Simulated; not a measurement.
Input file:

```
crystal:
  lattice:
    - [5.7317610629, -5.7317610629, 5.7317610629]
    - [-5.7317610629, 5.7317610629, 5.7317610629]
    - [-5.7317610629, -5.7317610629, -5.7317610629]
  atoms:
    - { symbol: Gd, position: [0.25, 0.75, 0.0], spin: 7.0 }
    - { symbol: Zn, position: [0.5, 0.75, 0.75] }
    - { symbol: Zn, position: [0.75, 0.75, 0.5] }
    - { symbol: Zn, position: [0.0, 0.0, 1.0] }
    - { symbol: Zn, position: [0.25, 0.0, 0.75] }
    - { symbol: Zn, position: [0.0, 0.75, 0.25] }
    - { symbol: Zn, position: [0.75, 0.25, 0.0] }
    - { symbol: Zn, position: [0.5, 0.0, 0.5] }
    - { symbol: Zn, position: [0.75, 0.0, 0.25] }
    - { symbol: Zn, position: [0.0, 0.25, 0.75] }
    - { symbol: Zn, position: [0.5, 0.5, 0.0] }
    - { symbol: Zn, position: [0.25, 0.25, 0.5] }
    - { symbol: Zn, position: [0.75, 0.5, 0.75] }
    - { symbol: Zn, position: [0.5, 0.25, 0.25] }
    - { symbol: Zn, position: [0.0, 0.5, 0.5] }
    - { symbol: Zn, position: [0.25, 0.5, 0.25] }
    - { symbol: Se, position: [0.25, 0.0, 0.0] }
    - { symbol: Se, position: [0.5, 0.0, 0.75] }
    - { symbol: Se, position: [0.75, 0.0, 0.5] }
    - { symbol: Se, position: [0.0, 0.25, 0.0] }
    - { symbol: Se, position: [0.25, 0.25, 0.75] }
    - { symbol: Se, position: [0.0, 0.0, 0.25] }
    - { symbol: Se, position: [0.75, 0.5, 0.0] }
    - { symbol: Se, position: [0.5, 0.25, 0.5] }
    - { symbol: Se, position: [0.75, 0.25, 0.25] }
    - { symbol: Se, position: [0.0, 0.5, 0.75] }
    - { symbol: Se, position: [0.5, 0.75, 0.0] }
    - { symbol: Se, position: [0.25, 0.5, 0.5] }
    - { symbol: Se, position: [0.75, 0.75, 0.75] }
    - { symbol: Se, position: [0.5, 0.5, 0.25] }
    - { symbol: Se, position: [0.0, 0.75, 0.5] }
    - { symbol: Se, position: [0.25, 0.75, 0.25] }
  host:
    lattice:
      - [0.0, 2.8658805314, 2.8658805314]
      - [2.8658805314, 0.0, 2.8658805314]
      - [2.8658805314, 2.8658805314, 0.0]
    atoms:
      - { symbol: Zn, position: [0.0, 0.0, 0.0] }
      - { symbol: Se, position: [0.75, 0.75, 0.75] }
basis:
  ecutwfc: 420
  xc_grid: 2
kpoints:
  mp_grid: { grid: [2, 2, 2], shift: [0.5, 0.5, 0.5] }
hamiltonian:
  xc: pbe
scf:
  occupations: { method: gaussian, width: 0.02 }
  lower_state_search: "off"
output:
  forces: true
  stress: false
  eigenvalues: true
  populations: true
  hubbard: { sites: [{ species: Gd, l: f }] }
  charged_corrections:
    defect_position: [0.25, 0.75, 0.0]
    epsilon: [[10.7895, 0.0, 0.0], [0.0, 10.7895, 0.0], [0.0, 0.0, 10.7895]]
  write_density: true
  write_potential: true
  elf: true
  volumetric_format: npy
magnetization:
  spin_polarized: true
relax:
  adjacent_minimum: "off"
  f_tol: 0.03
  max_steps: 40
```

Launched as:

```sh
dft run input.yaml --threads 8 --pin off --max-ram 16384MiB --backend cpu --events-out ev --progress --plain --runs-dir out
```

The fields are those of the run's last geometry, not of the input's.

Spin-polarised.

Method: DFT PBE, scalar-relativistic, plane waves, PAW.

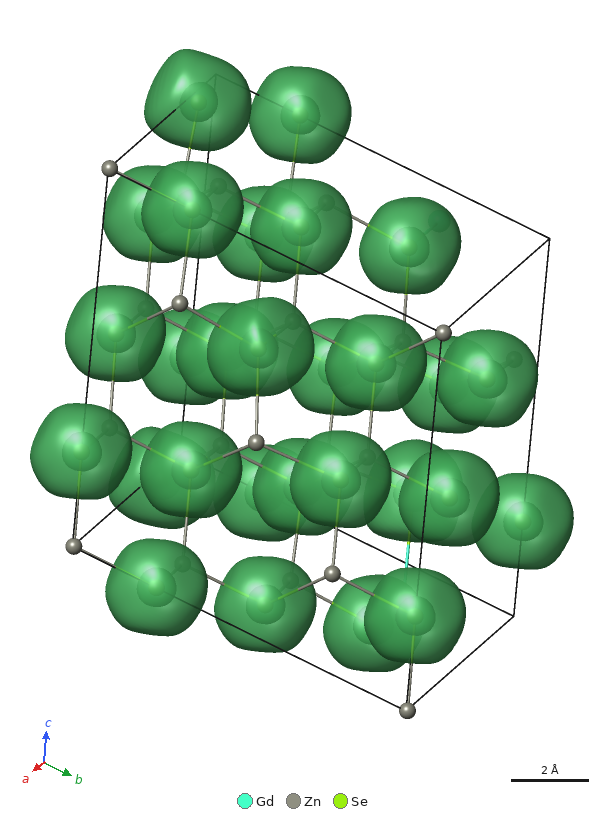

GdZn₁₅Se₁₆ (cell with a defect). Isosurface of the electron localisation function at 0.6 (green), seen slightly off an axis. Only the valence region is drawn (cores and ρ < 0.01 e/Å³ removed). Sticks mark near contacts.

Core electrons are frozen (PAW), and the valence fields are smoothed inside the atomic spheres.

Q: Identify the bonds, lone pairs and shells in this picture.

A: The ELF exceeds this value in 16 regions wrapped around Se (the valence shell of each), counted in one cell of 32 atoms. Regions shared between cells count once. Profiles from the grid: Zn–Se (2.46 Å): the ELF is about 0.60 at the midpoint. Gd–Se (2.77 Å): the ELF is about 0.35 at the midpoint.

Timing: the PBE relaxation behind this (32 atoms in its input) needed 2.4 min of wall time on 8 threads of Arm Neoverse V2, with a peak memory of 4.2 GiB. The machine was shared with other jobs. The program was a development build.
